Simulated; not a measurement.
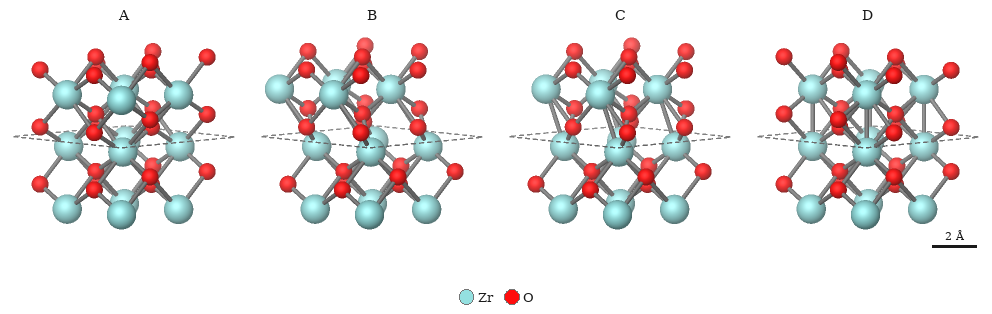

Frames of a one-coordinate scan of a crystal of ZrO2 (P4_2/nmc). A ball-and-stick model of the layers on both sides of the dashed plane, seen from the side, nearly along that plane.

Computed with DFT PBE, scalar-relativistic, plane waves, PAW. (plane-wave cutoff 420 eV; k-point mesh 6 × 6 × 2; occupations gaussian; smearing width 0.05 eV; no spin polarisation). Energies (free energies at the smearing named) are counted from the relaxed crystal.

Which coordinate changes from frame to frame?

Answer. The crystal above a cut along the (0 0 1) plane of the conventional cell (between a plane of Zr below and one of O above, 1.02 Å apart) is slid rigidly by fractions of an in-plane lattice vector 5.12 Å long (a generalised stacking fault). In the frames the slip is 0.00 (A), 0.167 (B), 0.333 (C), 0.50 (D). One cut stands in each cell, which starts 10.6 Å high; nothing is relaxed, and the dashed outline marks the cut. Their energies are 0 mJ/m², 2384 mJ/m², 4834 mJ/m², 5326 mJ/m².

Time and hardware: 7 of the runs behind this (PBE single point; inputs of 12 atoms) took 5.3 to 15 s of wall time each (median 13 s), on 2 threads of Arm Neoverse V2. The hosts were shared, and the program was a development build.
